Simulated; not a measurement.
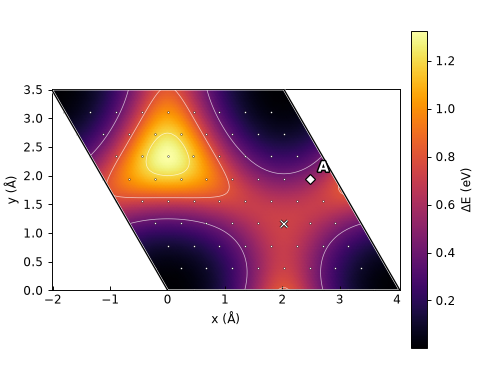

Cl on a GaAs(001) slab cut from the P6_3mc phase, its upper half relaxed before the scan (8 atoms of substrate and one adsorbate in a 1 × 1 cell). 
- Cl is moved over the surface cell; relaxed at each place: the height of the adsorbate's atoms; substrate rigid; the origin of the map has the adsorbate above Ga8.
- Places are given modulo a cell vector. The map is drawn in real space over the plane of the surface.
- The grid has 9 × 9 points; 18 points were computed and 62 follow by symmetry. At 1 point there is no value.
- All energies are given in eV relative to the lowest grid point.
- With one adsorbate in each 1 × 1 cell, its nearest image is 4.0 Å away, so neighbouring adsorbates interact.
- All numbers below come from DFT PBE, scalar-relativistic, plane waves, PAW. Settings: cutoff 420 eV, k-mesh 9×9×1, gaussian smearing 0.05 eV, spin-polarised.

The picture shows a smooth colour map with a few white contour lines, crosses at grid points without a value, dots at the grid points, the outline of one cell of the plane, the point A. Between grid points the surface is interpolated.

Is A at rest? If not, where is it pushed?

Answer. A, at (8/9, 5/9) of the cell vectors, is not a stationary point. The computed force is 0.66 eV/Å in the plane, pointing up and left in the picture (components −0.35 and 0.57 eV/Å).

PAW datasets: the set soft_1.

Run time: a run of the calculation behind this (9 atoms in its input) took 83 min of wall time on 4 threads of Arm Neoverse V2. The command was `dft run input.yaml --threads 4 --pin off --max-ram 12288MiB --backend cpu --events-out ev --progress --plain --runs-dir out`. The host was shared, so the time is rough. The program was a development build.
